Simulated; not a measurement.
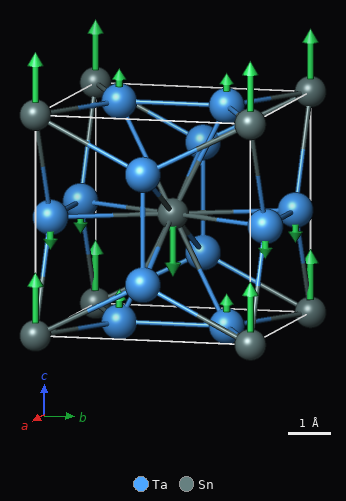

One vibrational mode of solid Ta3Sn at the zone centre. The green arrows give the relative displacements of the atoms. The picture is a ball-and-stick view of the cell of the calculation, seen slightly off an axis.

Computed with DFT PBE, scalar-relativistic, plane waves, PAW. Settings: plane-wave cutoff 420 eV; k-point mesh 8 × 8 × 8; occupations fermi dirac; smearing width 0.15 eV; no spin polarisation.

The frequencies depend somewhat on the k-mesh and the smearing.

Describe the mode and give its frequency.

This is the T₂u mode (triply degenerate; one member of the set is drawn) at 5.45 THz, optical level 6 of 8, counted from below, silent by symmetry (neither infrared- nor Raman-active). All motion is along c; atoms of one kind move against one another, with no net shift of any sublattice; the kinetic energy is shared as Sn 71 %, Ta 29 %.

The PBE phonon run behind this took 7.8 min of wall time on one thread of AMD EPYC 9R45 (Zen 5), with a peak memory of 1.6 GiB. The host was shared, so the time is rough. The program was a development build.
